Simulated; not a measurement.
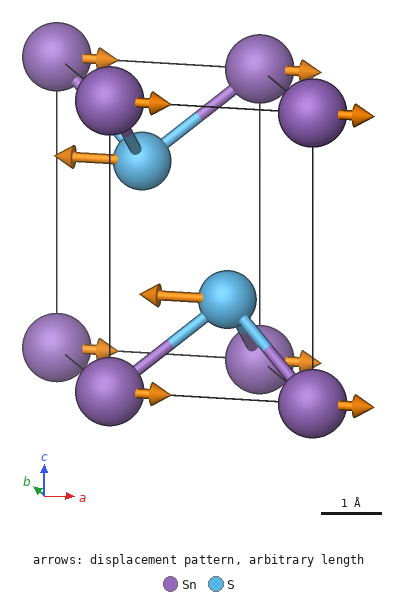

Phonons of crystalline SnS$_{2}$ relaxed at 16 GPa, space group P-3m1 (No. 164), at the zone centre. The optical levels lie at 240 (×2), 284 (×2), 335, 353 cm⁻¹. One mode is drawn. The orange arrows give the relative displacements of the atoms. The picture is a ball-and-stick view of the cell of the calculation, seen slightly off an axis.

Method: DFT PBEsol, scalar-relativistic, plane waves, PAW. (plane-wave cutoff 420 eV; k-point mesh 12 × 12 × 8; occupations fermi dirac; smearing width 0.15 eV; target pressure 16 GPa; no spin polarisation)

The frequencies depend somewhat on the k-mesh and the smearing.

To which level does it belong?

The level at 240 cm⁻¹. This is the E_u mode (doubly degenerate; one member of the set is drawn), the lowest optical level, infrared-active by symmetry. The S sublattice moves against the Sn sublattice, along a; the kinetic energy is shared as S 65 %, Sn 35 %. In this calculation the crystal has no gap, so free carriers would screen its infrared response.

Timing: the PBEsol phonon run behind this needed 4.1 min (wall time) on one thread of Intel Xeon at 2.5 GHz (Skylake/Cascade Lake), with a peak memory of 1.2 GiB. The host was shared with other jobs. The program was a development build.
